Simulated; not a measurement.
**Geometry relaxation of LaGe3Rh (part 1 of 2)**

- system: LaGe3Rh (I4mm, 5 atoms in the cell)
- method: DFT, PBE, plane waves, PAW, no spin polarisation

The structure derives from a Materials Project entry. Figures and captions count atoms from 1; the log counts them from 0 in places.

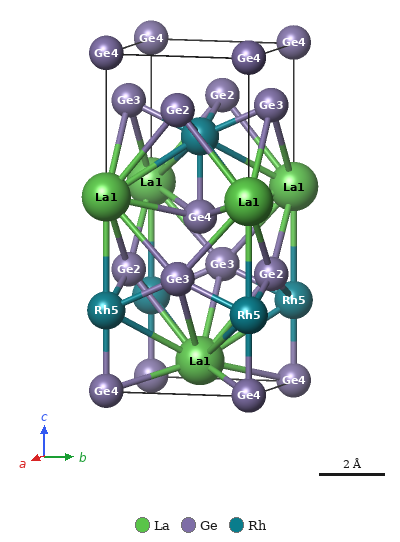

**Figure 1.** The structure as given in the input (ball-and-stick view of the cell 2 times as large as that of the calculation, set on its symmetry axes, seen slightly off an axis; atoms are numbered from 1 in the order of the input).

Input file:
```yaml
crystal:
  lattice:
    - [-2.3044189523, 2.3044189523, 5.2397216707]
    - [2.3044189523, -2.3044189523, 5.2397216707]
    - [2.3044189523, 2.3044189523, -5.2397216707]
  atoms:
    - { symbol: La, position: [0.5768918186, 0.5768918186, 0.0] }
    - { symbol: Ge, position: [0.3403901243, 0.8403901243, 0.5] }
    - { symbol: Ge, position: [0.8403901243, 0.3403901243, 0.5] }
    - { symbol: Ge, position: [0.0032861034, 0.0032861034, 0.0] }
    - { symbol: Rh, position: [0.2408343995, 0.2408343995, 0.0] }
basis:
  ecutwfc: 420
kpoints:
  mp_grid: { grid: [6, 6, 6] }
hamiltonian:
  xc: pbe
scf:
  occupations: { method: fermi_dirac, width: 0.15 }
output:
  forces: true
  stress: true
  eigenvalues: true
  write_density: true
  write_potential: true
  elf: true
  volumetric_format: npy
relax:
  adjacent_minimum: "off"
  f_tol: 0.01
  max_steps: 30
  cell: { stress_tol: 0.1, fix: [volume] }
```

Machine: 1 thread of Intel Xeon (Granite Rapids), 192 GiB of memory available, shared host.

Launched with:
```bash
dft run input.yaml --threads 1 --pin off --max-ram 2560MiB --backend cpu --events-out ev --progress --plain --runs-dir out
```

Log:
```
band count auto-derived: 43 (N_el = 70.0; filled up to band 35; 42 by the electrons, moments and atoms)
Engine: dft, x86_64-unknown-linux-gnu
Pseudopotentials: kind: paw
Pseudopotential: La, paw, valence charge 11, recommended cutoff 420 eV (normal), La.paw
Pseudopotential: Ge, paw, valence charge 14, recommended cutoff 420 eV (normal), Ge.paw
Pseudopotential: Rh, paw, valence charge 17, recommended cutoff 420 eV (normal), Rh.paw
Functional definition: PBE
  parameter kappa = 0.804
  parameter beta = 0.06672455060314922
  exchange = pbe_x(kappa = kappa, mu = beta*pi^2/3)
  correlation = pbe_c(beta = beta)
Crystal: 5 atoms, lattice volume = 111.299 Å³
Basis set: ecut = 420 eV, 2169 PW (Γ), exchange–correlation on 90×90×90 points (8 copies of the dense FFT grid, shifted against one another)
Bands: 43, of which v1, the nominal top of the filled ones, is band 35 counted from 1 (34 counted from 0)
Symmetry: 8 space group operations
Space group: I4mm (ITA 107), of the structure as read, at distance tolerance 4.8e-5 Å
k-points: 30 of 216 (time reversal used)
Non-local potential: La, projectors of the file, l = 0: 3, l = 1: 2, l = 2: 2, l = 3: 3
Non-local potential: Ge, projectors of the file, l = 0: 2, l = 1: 2, l = 2: 3, l = 3: 1
Non-local potential: Rh, projectors of the file, l = 0: 3, l = 1: 2, l = 2: 2, l = 3: 1
PAW form: soft (Blöchl's): semilocal exchange-correlation on the pseudo side does not see the compensation charge
PAW one-centre angular grid: La, 590 points (default); XC on 64 Gauss nodes
PAW one-centre angular grid: Ge, 590 points (default); XC on 64 Gauss nodes
PAW one-centre angular grid: Rh, 590 points (default); XC on 64 Gauss nodes
Initial density: superposition of atomic densities (neutral atoms: chi_scale 0, normalization atom), corrected by the library's trained network
Initial wavefunctions: pseudopotential atomic-orbital guess
Functional: x = pbe(κ = 0.804, μ = 0.2195149727645171), c = pbe(β = 0.06672455060314922)
SCF iter   1: F=—  HF=-25541.547885 eV  |F-HF|=—  |Δ(HF+E_count)|=         —  Δρ=3.56e-3  dr2=1.51e-2  ethr=1.77e-3  ⟨swp⟩=5.3  Hψ=4040  notcnv=0
preconditioner: auto → Kerker (q_TF=auto, 2.525 Å⁻¹)  [metal: Δε(μ)=0.093 eV  Ē_g=16.857 eV  σ=0.150 eV  W_gap=0.15  n_scr=32 (ndim 8)  ℏωp=27.3 eV  f_vac=0.000  D(μ)=2.09/eV (n_scr^D=10)]
SCF iter   2: F=—  HF=-25541.548782 eV  |F-HF|=—  |Δ(HF+E_count)|=   8.97e-4  Δρ=1.84e-3  dr2=3.33e-3  ethr=2.16e-5  ⟨swp⟩=2.0  Hψ=2490  notcnv=0
SCF iter   3: F=—  HF=-25541.549124 eV  |F-HF|=—  |Δ(HF+E_count)|=   3.42e-4  Δρ=3.65e-4  dr2=1.52e-4  ethr=4.75e-6  ⟨swp⟩=2.0  Hψ=1602  notcnv=0
SCF iter   4: F=—  HF=-25541.549164 eV  |F-HF|=—  |Δ(HF+E_count)|=   3.96e-5  Δρ=1.28e-4  dr2=2.19e-5  ethr=2.18e-7  ⟨swp⟩=2.0  Hψ=2205  notcnv=0
SCF iter   5: F=—  HF=-25541.549231 eV  |F-HF|=—  |Δ(HF+E_count)|=   6.68e-5  Δρ=4.88e-5  dr2=3.15e-6  ethr=3.13e-8  ⟨swp⟩=2.0  Hψ=2212  notcnv=0
SCF iter   6: F=—  HF=-25541.549230 eV  |F-HF|=—  |Δ(HF+E_count)|=   4.86e-7  Δρ=2.28e-5  dr2=8.64e-7  ethr=4.50e-9  ⟨swp⟩=2.2  Hψ=2301  notcnv=0
SCF iter   7: F=—  HF=-25541.549230 eV  |F-HF|=—  |Δ(HF+E_count)|=   8.13e-8  Δρ=7.11e-6  dr2=1.04e-7  ethr=1.23e-9  ⟨swp⟩=2.0  Hψ=2209  notcnv=0
SCF iter   8: F=-25541.549230 eV  HF=-25541.549230 eV  |F-HF|=7.58e-9  |Δ(HF+E_count)|=  3.64e-10  Δρ=2.46e-6  dr2=1.20e-8  ethr=1.43e-10  ⟨swp⟩=8.6  Hψ=8538  notcnv=0
SCF 1 converged in 8 iterations: F = -25541.549230 eV  dr2 = 1.20e-8
  greatest PAW one-centre occupation: 1.000 electrons in one spin orbital (limit 2), on the Rh atom at site 4 (counted from 0), in its partial waves of l = 0
relax step   1: F+E_penalty+E_count = -25541.54923016 eV  Δ(F+E_penalty+E_count) = +0.000e0 eV  max|allowed force component| = 1.056e-1 eV/Å  Δτ_max = 0.0000 Å  P = -7.435 GPa  Ω = 111.299 Å³  fix = [volume]  reactions: volume -7.435 GPa  (8 SCF iters, dr2 threshold 1.00e-7 eV, accepted)
Initial density: handed on by an earlier stage of this run
Initial wavefunctions: those handed on with the density
iter 1 solved again at ethr=4.79e-6 eV; its pass at ethr=3.10e-3 eV (dr2=3.36e-3 eV) is discarded
SCF iter   1: F=—  HF=-25541.552800 eV  |F-HF|=—  |Δ(HF+E_count)|=         —  Δρ=1.50e-3  dr2=3.48e-3  ethr=4.79e-6  ⟨swp⟩=2.1  Hψ=4779  notcnv=0
preconditioner: auto → Kerker (q_TF=auto, 2.525 Å⁻¹)  [metal: Δε(μ)=0.072 eV  Ē_g=16.903 eV  σ=0.150 eV  W_gap=0.12  n_scr=32 (ndim 8)  ℏωp=27.3 eV  f_vac=0.000  D(μ)=2.04/eV (n_scr^D=10)]
SCF iter   2: F=—  HF=-25541.552300 eV  |F-HF|=—  |Δ(HF+E_count)|=   4.99e-4  Δρ=8.15e-4  dr2=1.32e-3  ethr=4.79e-6  ⟨swp⟩=1.0  Hψ=1290  notcnv=0
SCF iter   3: F=—  HF=-25541.551992 eV  |F-HF|=—  |Δ(HF+E_count)|=   3.09e-4  Δρ=2.08e-4  dr2=1.18e-4  ethr=1.88e-6  ⟨swp⟩=2.0  Hψ=1709  notcnv=0
SCF iter   4: F=—  HF=-25541.552027 eV  |F-HF|=—  |Δ(HF+E_count)|=   3.51e-5  Δρ=7.70e-5  dr2=1.10e-5  ethr=1.68e-7  ⟨swp⟩=2.0  Hψ=1730  notcnv=0
SCF iter   5: F=—  HF=-25541.552026 eV  |F-HF|=—  |Δ(HF+E_count)|=   9.64e-7  Δρ=4.28e-5  dr2=1.92e-6  ethr=1.57e-8  ⟨swp⟩=2.2  Hψ=2003  notcnv=0
SCF iter   6: F=—  HF=-25541.552026 eV  |F-HF|=—  |Δ(HF+E_count)|=   7.08e-8  Δρ=1.96e-5  dr2=3.00e-7  ethr=7.14e-10  ⟨swp⟩=9.3  Hψ=11245  notcnv=0
SCF iter   7: F=-25541.552026 eV  HF=-25541.552026 eV  |F-HF|=1.17e-8  |Δ(HF+E_count)|=   3.22e-7  Δρ=8.14e-6  dr2=4.09e-8  ethr=4.28e-10  ⟨swp⟩=8.0  Hψ=8669  notcnv=0
SCF 2 converged in 7 iterations: F = -25541.552026 eV  dr2 = 4.09e-8
relax step   2: F+E_penalty+E_count = -25541.55202561 eV  Δ(F+E_penalty+E_count) = -2.795e-3 eV  max|allowed force component| = 2.353e-2 eV/Å  Δτ_max = 0.0208 Å  P = -7.230 GPa  Ω = 111.299 Å³  energy of the carried Pulay correction = +1.495e-17 eV  fix = [volume]  reactions: volume -7.230 GPa  (7 SCF iters, dr2 threshold 5.00e-7 eV, accepted)
iter 1 solved again at ethr=9.70e-7 eV; its pass at ethr=3.10e-3 eV (dr2=6.79e-4 eV) is discarded
SCF iter   1: F=—  HF=-25541.552228 eV  |F-HF|=—  |Δ(HF+E_count)|=         —  Δρ=4.28e-4  dr2=6.67e-4  ethr=9.70e-7  ⟨swp⟩=2.1  Hψ=4838  notcnv=0
preconditioner: auto → Kerker (q_TF=auto, 2.525 Å⁻¹)  [metal: Δε(μ)=0.060 eV  Ē_g=16.914 eV  σ=0.150 eV  W_gap=0.10  n_scr=32 (ndim 8)  ℏωp=27.3 eV  f_vac=0.000  D(μ)=2.03/eV (n_scr^D=10)]
SCF iter   2: F=—  HF=-25541.552146 eV  |F-HF|=—  |Δ(HF+E_count)|=   8.22e-5  Δρ=2.56e-4  dr2=2.98e-4  ethr=9.53e-7  ⟨swp⟩=1.0  Hψ=1290  notcnv=0
SCF iter   3: F=—  HF=-25541.552073 eV  |F-HF|=—  |Δ(HF+E_count)|=   7.34e-5  Δρ=6.55e-5  dr2=1.40e-5  ethr=4.26e-7  ⟨swp⟩=2.0  Hψ=1759  notcnv=0
SCF iter   4: F=—  HF=-25541.552138 eV  |F-HF|=—  |Δ(HF+E_count)|=   6.52e-5  Δρ=3.06e-5  dr2=1.25e-6  ethr=2.00e-8  ⟨swp⟩=2.0  Hψ=1829  notcnv=0
SCF iter   5: F=—  HF=-25541.552138 eV  |F-HF|=—  |Δ(HF+E_count)|=   1.35e-7  Δρ=1.09e-5  dr2=1.40e-7  ethr=1.79e-9  ⟨swp⟩=2.1  Hψ=2130  notcnv=0
SCF iter   6: F=-25541.552138 eV  HF=-25541.552138 eV  |F-HF|=7.12e-9  |Δ(HF+E_count)|=   8.79e-8  Δρ=4.72e-6  dr2=2.23e-8  ethr=4.95e-11  ⟨swp⟩=8.7  Hψ=8844  notcnv=0
SCF 3 converged in 6 iterations: F = -25541.552138 eV  dr2 = 2.23e-8
relax step   3: F+E_penalty+E_count = -25541.55213798 eV  Δ(F+E_penalty+E_count) = -1.124e-4 eV  max|allowed force component| = 9.396e-3 eV/Å  Δτ_max = 0.0087 Å  P = -7.203 GPa  Ω = 111.299 Å³  energy of the carried Pulay correction = +1.331e-15 eV  fix = [volume]  reactions: volume -7.203 GPa  (6 SCF iters, dr2 threshold 3.46e-8 eV, accepted)
Initial wavefunctions: pseudopotential atomic-orbital guess (no wavefunctions were taken with the density)
iter 1 solved again at ethr=1.67e-7 eV; its pass at ethr=3.10e-3 eV (dr2=1.17e-4 eV) is discarded
SCF iter   1: F=—  HF=-25541.552073 eV  |F-HF|=—  |Δ(HF+E_count)|=         —  Δρ=4.79e-6  dr2=2.24e-8  ethr=1.67e-7  ⟨swp⟩=3.5  Hψ=8075  notcnv=0
eigensolver tolerance schedule: the retry pair's looser diagonalisation over-reported the residual by 5208.71 of it (diagonalisation noise at 0.39 of the residual, at the tolerance the schedule requests for it); recorded, not acted on — ethr = c·dr2/N_el stays at c = 1.0e-1
preconditioner: auto → Kerker (q_TF=auto, 2.525 Å⁻¹)  [metal: Δε(μ)=0.063 eV  Ē_g=16.916 eV  σ=0.150 eV  W_gap=0.10  n_scr=32 (ndim 8)  ℏωp=27.3 eV  f_vac=0.000  D(μ)=2.03/eV (n_scr^D=10)]
SCF iter   2: F=—  HF=-25541.552142 eV  |F-HF|=—  |Δ(HF+E_count)|=   6.91e-5  Δρ=2.86e-6  dr2=1.01e-8  ethr=3.20e-11  ⟨swp⟩=3.1  Hψ=2855  notcnv=0
SCF iter   3: F=—  HF=-25541.552142 eV  |F-HF|=—  |Δ(HF+E_count)|=   3.79e-9  Δρ=1.62e-6  dr2=4.45e-9  ethr=1.44e-11  ⟨swp⟩=2.0  Hψ=1394  notcnv=0
SCF iter   4: F=—  HF=-25541.552142 eV  |F-HF|=—  |Δ(HF+E_count)|=   1.33e-9  Δρ=5.57e-7  dr2=4.33e-10  ethr=6.35e-12  ⟨swp⟩=2.0  Hψ=1800  notcnv=0
iter 5 did not close the SCF: its close was put off for the readings that it lacked (scf_convergence_deferred on its scf_iter line)
SCF iter   5: F=-25541.552142 eV  HF=-25541.552142 eV  |F-HF|=5.09e-11  |Δ(HF+E_count)|=  2.91e-11  Δρ=1.89e-7  dr2=6.34e-11  ethr=1.00e-12  ⟨swp⟩=2.3  Hψ=2224  notcnv=0
SCF iter   6: F=-25541.552142 eV  HF=-25541.552142 eV  |F-HF|=1.46e-11  |Δ(HF+E_count)|=  7.28e-12  Δρ=1.05e-7  dr2=9.50e-12  ethr=1.00e-12  ⟨swp⟩=4.5  Hψ=5941  notcnv=0
SCF 4 converged in 6 iterations: F = -25541.552142 eV  dr2 = 9.50e-12
relax step   4: F+E_penalty+E_count = -25541.55214241 eV  Δ(F+E_penalty+E_count) = -4.433e-6 eV  max|allowed force component| = 9.457e-3 eV/Å  Δτ_max = 0.0000 Å  P = -7.203 GPa  Ω = 111.299 Å³  fix = [volume]  reactions: volume -7.203 GPa  stress off target by 3.33e-2 GPa on what of the cell is left free  SCF on the basis re-selected at this cell (its energy is not comparable with the rows above)  (6 SCF iters)
```

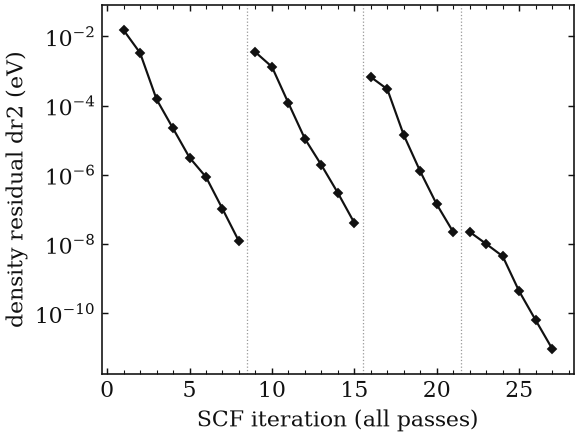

**Figure 2.** Convergence of the self-consistent field: density residual dr2 against the SCF iteration. The dotted lines part the SCF passes of the relaxation: geometry steps, rejected trials and re-solves on a re-selected basis. The passes take 8, 7, 6 and 6 iterations.

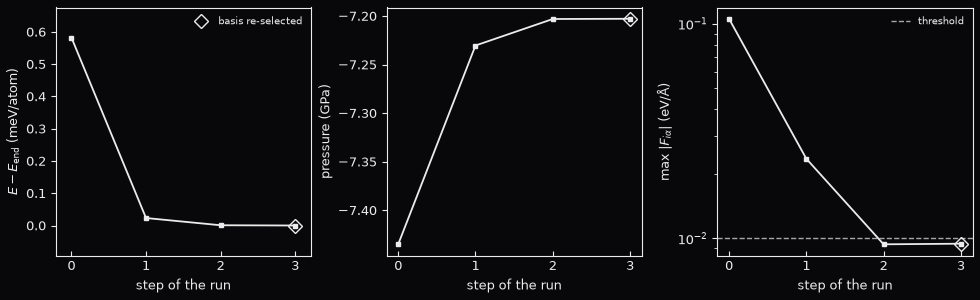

**Figure 3.** Progress of the relaxation, step by step (the first geometry is step 0 here and step 1 in the log).

Run time: the PBE fixed-volume relaxation behind this (5 atoms in its input) took 32 s (wall time) on one thread of Intel Xeon 6975P-C (Granite Rapids). The machine was shared, so the time is rough. The program was a development build.
